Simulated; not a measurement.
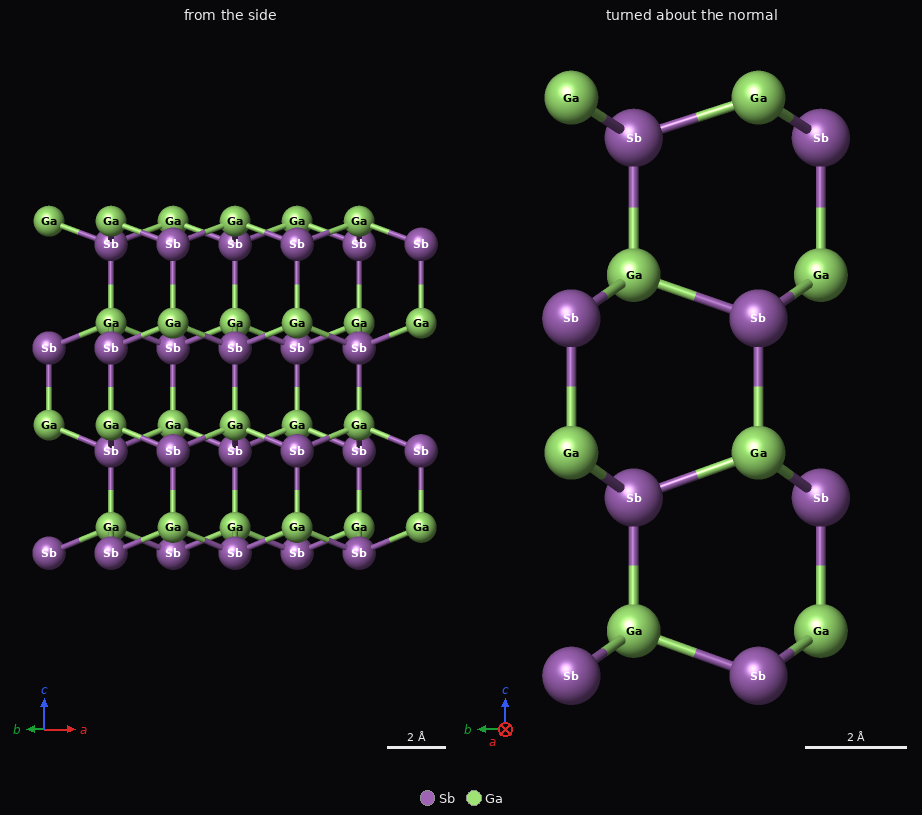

A ball-and-stick picture of a periodic slab, seen from the side and turned about the normal. The surface normal points up in side views; the vacuum is left out. 3×2 cells are drawn in the plane, with atoms at the edges repeated.

The cell holds 4 Ga, 4 Sb. The slab was cut from bulk GaSb (P6_3mc).

### Which species face the vacuum on either side?

The top face ends in Ga, the bottom face in Sb. The faces differ, so the slab can carry a dipole.

### Give the thickness from the bottom atom to the top atom.

About 12 Å from the lowest to the highest atom.

### What layers make up the slab, from top to bottom?

Eight planes: Ga / Sb / Ga / Sb / Ga / Sb / Ga / Sb.

### What is the orientation of the surface?

(0 0 1).

Setup: unnamed code, DFT PBEsol, scalar-relativistic, plane waves, PAW; a kinetic-energy cutoff of 420 eV, a 9×9×1 k-point grid, Gaussian smearing of 0.1 eV, no spin polarisation.

### Estimate the work function for the two faces.

3.76 eV at the top and 5.36 eV at the bottom.

Provenance: a structure listed in the Materials Project, from which, or from its relaxed cell, a slab was cut. The atoms were relaxed in a fixed cell with DFT PBEsol, scalar-relativistic, plane waves, PAW, but for four held in place.

Time and hardware: a run of the PBEsol relaxation behind this (8 atoms in its input) needed 2.5 min on 2 threads of Intel Xeon at 2.5 GHz (Skylake/Cascade Lake), with a peak memory of 0.93 GiB. Command: `dft run input.yaml --threads 2 --pin off --max-ram 5120MiB --backend cpu --events-out ev --progress --plain --runs-dir out`. The host was shared, so the time is rough. The program was a development build.
